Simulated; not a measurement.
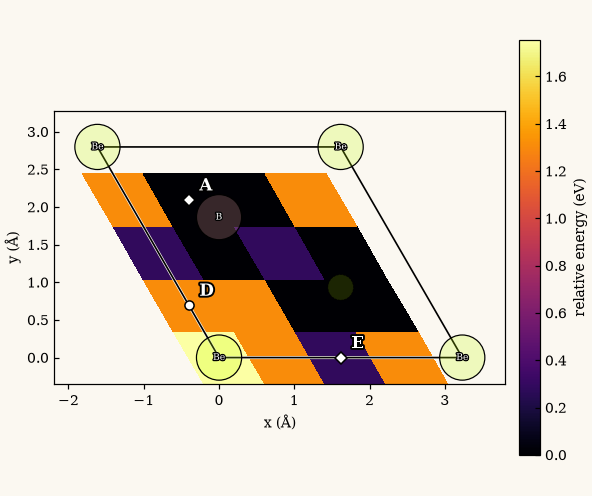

W on a Be₂B(111) slab cut from the Fm-3m phase (9 atoms of substrate and one adsorbate in a 1 × 1 cell). One W atom a 1 × 1 cell is placed over a mesh of places on the rigid (1 1 1) surface, and only its height is relaxed. Places are given modulo a cell vector. The map is drawn in real space over the plane of the surface. The grid has 4 × 4 points. Energies are in eV, from the lowest grid point. This mesh misses the points at thirds of the hexagonal cell. With one adsorbate in each 1 × 1 cell, its nearest image is 3.2 Å away, so neighbouring adsorbates interact. All numbers below come from DFT PBE, scalar-relativistic, plane waves, PAW.

Drawn: one coloured cell a grid point, labelled circles for the atoms of the top layer and small ones for the second layer, the outline of one cell of the plane, lettered points.

> Rank the lettered points by energy, lowest first.

A (0.00 eV), E (0.28 eV), D (1.31 eV).
